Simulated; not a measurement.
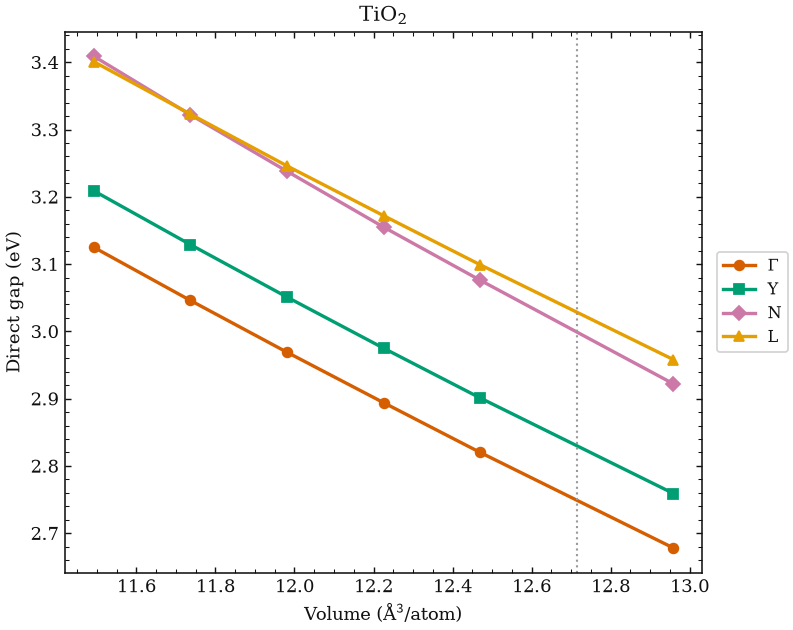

Direct gap at each named k point. In reduced coordinates of the cell that was run, Y is (0.5, 0.5, 1), N is (0, 0.5, 0.5) and L is (0.5, 0.5, 0.5). One run is left out (dotted line).

System: TiO$_{2}$, space group C2/m, 12 atoms in the primitive cell. The cell is scaled at fixed shape and fractional positions. At 12.23 Å³/atom, a = 6.44 Å, b = 6.44 Å, c = 6.62 Å, α = 106.18°, β = 106.18°, γ = 34.04°. Level of theory: PBEsol with D4 dispersion, built-in PAW, no spin polarisation, no spin-orbit coupling, 8×8×4 k mesh, 420 eV cutoff, Fermi-Dirac smearing of 0.05 eV.

| volume | Γ (eV) | Y (eV) | N (eV) | L (eV) |
| --- | --- | --- | --- | --- |
| 11.49 Å³/atom | 3.12 | 3.21 | 3.41 | 3.40 |
| 11.74 Å³/atom | 3.05 | 3.13 | 3.32 | 3.32 |
| 11.98 Å³/atom | 2.97 | 3.05 | 3.24 | 3.25 |
| 12.23 Å³/atom | 2.89 | 2.97 | 3.15 | 3.17 |
| 12.47 Å³/atom | 2.82 | 2.90 | 3.08 | 3.10 |
| 12.96 Å³/atom | 2.68 | 2.76 | 2.92 | 2.96 |

### Estimate the values at 12.71 Å³/atom.

Fits through the other points against the logarithm of the volume give 2.75 eV at Γ, 2.83 eV at Y, 3.00 eV at N and 3.03 eV at L (straight lines). The run itself gives 2.75, 2.83, 3.00 and 3.03 eV, within 0.01 eV of the estimates.

### What are the deformation potentials dE/d ln V?

Straight lines against ln V have slopes of −3.7 eV at Γ, −3.7 eV at Y, −4.1 eV at N and −3.7 eV at L.

The smallest gap over all k points computed is 2.93, 2.86, 2.79, 2.72, 2.65, 2.59 and 2.52 eV in turn; it lies up to 0.19 eV under the lowest value plotted. The PAW data sets were made with another functional. LDA, GGA and most meta-GGA functionals understate gaps. The usual form of TiO2 is rutile or anatase.

Run times: 7 timed runs behind this (PBEsol+D4 single point; inputs of 12 atoms) needed 19 to 32 s of wall time each (median 22 s), on 2 threads of Arm Neoverse V2. Launch command: `dft run input.yaml --threads 2 --pin off --max-ram 5120MiB --backend cpu --events-out ev --progress --plain --runs-dir out`. The hosts were shared with other jobs. The program was a development build.
